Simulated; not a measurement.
System: TaNi3, space group I4/mmm (No. 139), 4 atoms in the primitive cell.

Space group I4/mmm (No. 139). a = 3.627 Å, b = 3.627 Å, c = 7.455 Å, α = 90.00°, β = 90.00°, γ = 90.00°
```tsv
atom	site	symmetry	x	y	z
Ta	2a	4/mmm	0.0000	0.0000	0.0000
Ni	2b	4/mmm	0.5000	0.5000	0.0000
Ni	4d	-4m2	0.5000	0.0000	0.2500
```

Method: PBEsol, all-electron LAPW, collinear spin, ferromagnetic start that ends with little or no moment, no spin-orbit coupling, 10×10×10 k mesh, Fermi-Dirac smearing of 0.05 eV.

What does the calculation give for the electronic structure? The path is Γ–X–Y–Σ–Γ–Z–Σ1–N.

A metal: 2 bands cross the Fermi level along this path. Bands cross the Fermi level on Γ–X, X–Y, Σ–Γ, Γ–Z and Z–Σ1, and not on Y–Σ and Σ1–N. At Γ the nearest levels lie 0.33 eV below and 1.11 eV above the Fermi level.

Spin-orbit coupling is left out, which matters for Ta. The cell is at −7 GPa in this functional. Bands are joined in order of energy, so crossings between the computed points show as kinks or gaps. In reduced coordinates of the cell that was run, X is (0.5, −0.5, 0), Y is (0.5, −0.5, 0.118), Σ is (0.309, −0.309, 0.309), Z is (0.5, 0.5, −0.5), Σ1 is (0.691, 0.309, −0.309) and N is (0.5, 0, 0).

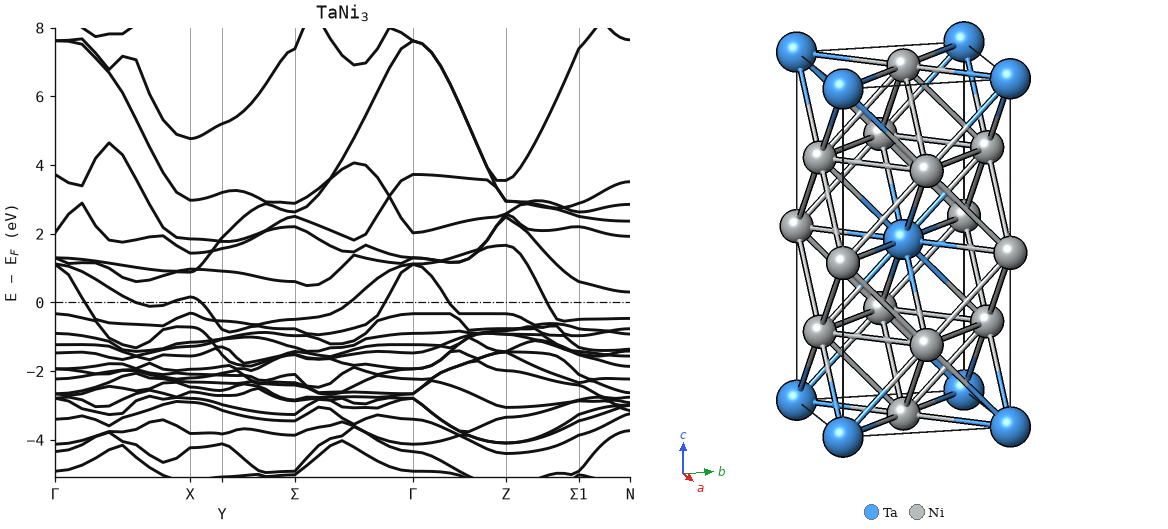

Band structure, beside the structure. Energies are counted from the Fermi level. The path runs straight from each named point to the next.

Run time: the PBEsol band structure behind this (4 atoms in its input) took 87 s of wall time on 4 threads of Arm Neoverse V2, with a peak memory of 1.4 GiB. Command: `dft run input.yaml --threads 4 --pin off --max-ram 12288MiB --backend cpu --events-out ev --progress --plain --runs-dir out`. The host was shared with other jobs. The program was a development build.
